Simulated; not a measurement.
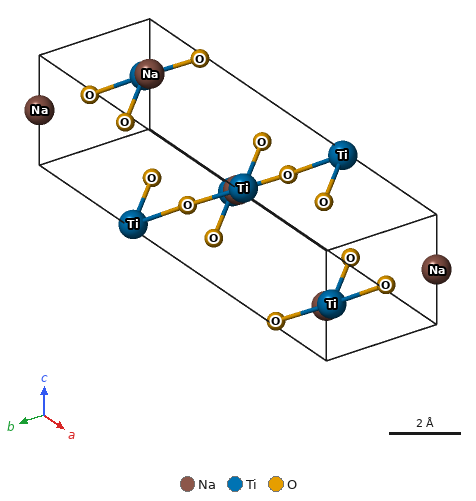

Normal modes of solid NaTi2O4, space group C2/m (No. 12), at the zone centre. The picture is a ball-and-stick view of the conventional cell (2 times the calculation's cell), seen from a free direction. Lengths and directions refer to the drawn axes. Only the shorter bonds are drawn.

Computed with DFT PBE, scalar-relativistic, plane waves, PAW. Settings: plane-wave cutoff 420 eV; k-point mesh 10 × 10 × 12; occupations fermi dirac; smearing width 0.15 eV; no spin polarisation.

The frequencies depend somewhat on the k-mesh and the smearing.

### Which optical modes does it have, at what frequencies, and is it stable there?

The calculation's cell holds 7 atoms, so there are 18 optical modes, in 18 levels. The optical modes span 6B_u + 6A_g + 3A_u + 3B_g. No level is unstable.

```csv
level,symmetry,frequency (cm⁻¹),activity
1,B_u,83,infrared-active
2,A_g,90,Raman-active
3,B_u,184,infrared-active
4,A_u,189,infrared-active
5,B_g,198,Raman-active
6,A_g,236,Raman-active
7,B_u,246,infrared-active
8,A_g,264,Raman-active
9,B_g,298,Raman-active
10,A_u,337,infrared-active
11,B_u,412,infrared-active
12,A_u,470,infrared-active
13,B_u,511,infrared-active
14,A_g,513,Raman-active
15,B_g,517,Raman-active
16,A_g,546,Raman-active
17,A_g,571,Raman-active
18,B_u,623,infrared-active
```

In this calculation the crystal has no gap, so free carriers would screen its infrared response.

The displacement patterns, 6 of the levels:

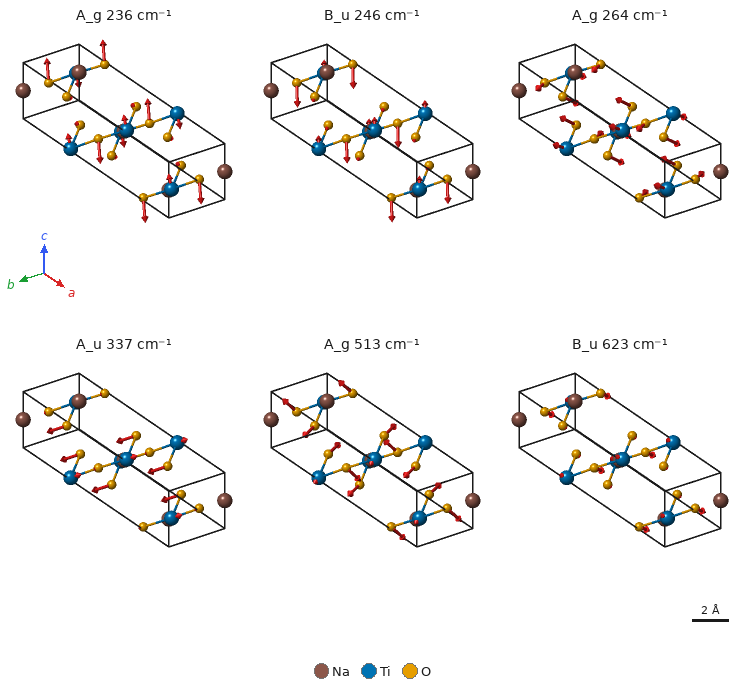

Limits of the set-up: an odd number of electrons was run without spin polarisation, which fails if the electron would localise.

Timing: the PBE phonon run behind this took 8 min (wall time) on 4 threads of Intel Xeon at 2.7 GHz, with a peak memory of 3.5 GiB. Command: `dft run input.yaml --threads 4 --pin off --max-ram 8192MiB --backend cpu --events-out ev --progress --plain --runs-dir out`. The host was shared with other jobs. The program was a development build.
